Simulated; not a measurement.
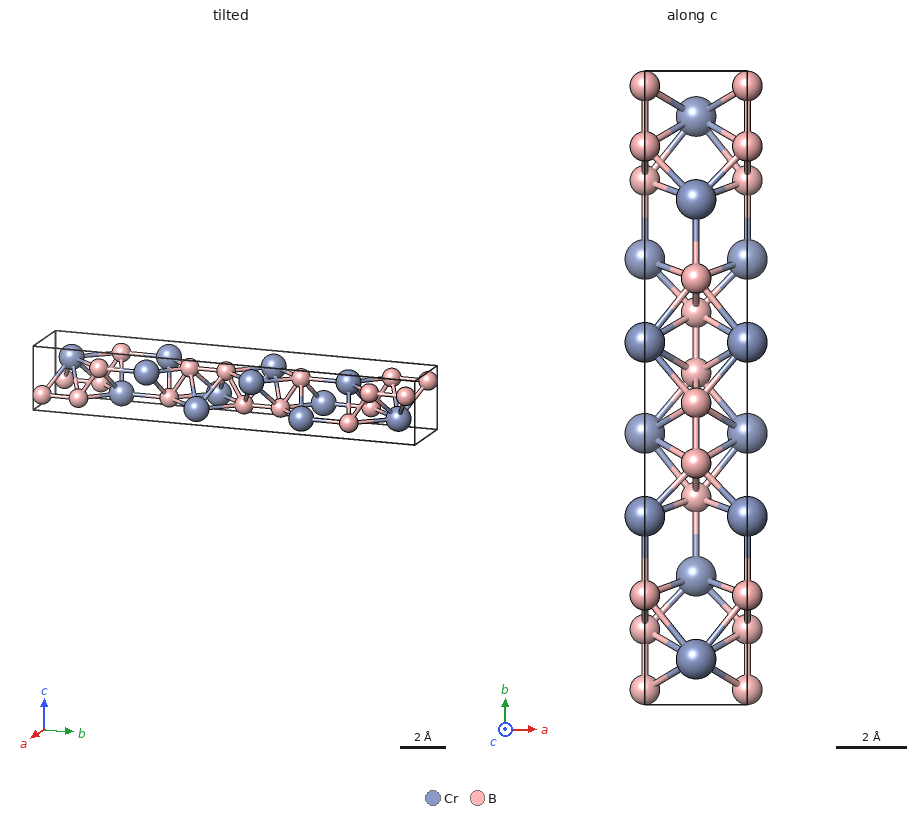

A ball-and-stick rendering, viewed slightly off an axis and along the c axis. The box is the conventional unit cell; atoms on or close to its faces, edges and corners are drawn wherever they repeat. Cell: a = 2.93 Å, b = 18.15 Å, c = 2.94 Å, α = 90.00°, β = 90.00°, γ = 90.00°.

The cell started as a structure as deposited in the Crystallography Open Database. Earlier steps of the study may have refined or changed the cell and positions. It was the input of a calculation with the program.

State composition, symmetry and coordination.

Answer. Formula: Cr₂B₃. The lattice is base-centred orthorhombic and the space group Cmcm (No. 63). Counting shared atoms by their share gives 8 Cr, 12 B, or 20 atoms. Cr takes two kinds of site: 4c with seven B at about 2.1 to 2.3 Å; 4c with twelve B at about 2.2 to 2.3 Å. B takes three kinds of site: 4c with six Cr and three B (about 2.3 Å to Cr, 1.7 Å to B); 4c with seven Cr and two B (about 2.1 to 2.3 Å to Cr, 1.8 Å to B); 4c with six Cr and three B (about 2.1 to 2.2 Å to Cr, 1.8 Å to B). Some metal-metal contacts may not be counted. The bonds build a three-dimensional framework.

Method used: DFT PBE, scalar-relativistic, plane waves, PAW. It ran with plane-wave cutoff 420 eV, k-points about 0.15 Å⁻¹ apart, Gaussian smearing of 0.1 eV, no spin polarisation (a spin-restricted run, not always the ground state).

Predict the gap.

Answer. No gap: in this calculation bands cross the Fermi level.

Predict the Bader charges.

Answer. Cr +0.79 to +1.00 e; B -0.68 to -0.51 e.

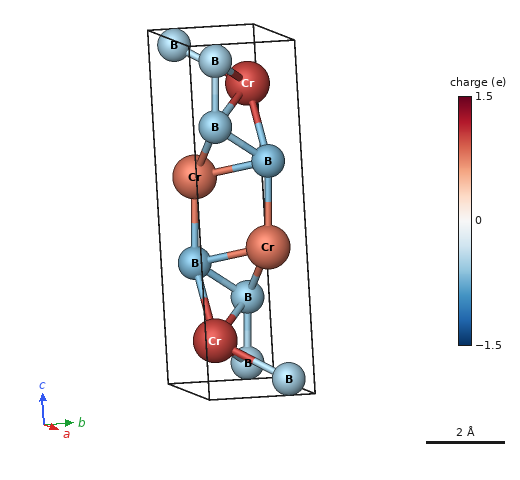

The atoms coloured by those charges. The run's cell of 10 atoms is drawn in a reduced setting, so axes and origin can differ from the first picture.

Does this geometry sit at a stationary point of the energy?

Answer. Yes. The largest force is 0.01 eV/Å. The pressure is 0.0 GPa, close to zero.

Time and hardware: the PBE single point behind this (10 atoms in its input) took 40 s of wall time on 4 threads of AMD EPYC 9R45 (Zen 5), with a peak memory of 2.4 GiB. The command was `dft run input.yaml --threads 4 --pin off --max-ram 8192MiB --backend cpu --events-out ev --progress --plain --runs-dir out`. The host was shared, and the program was a development build.
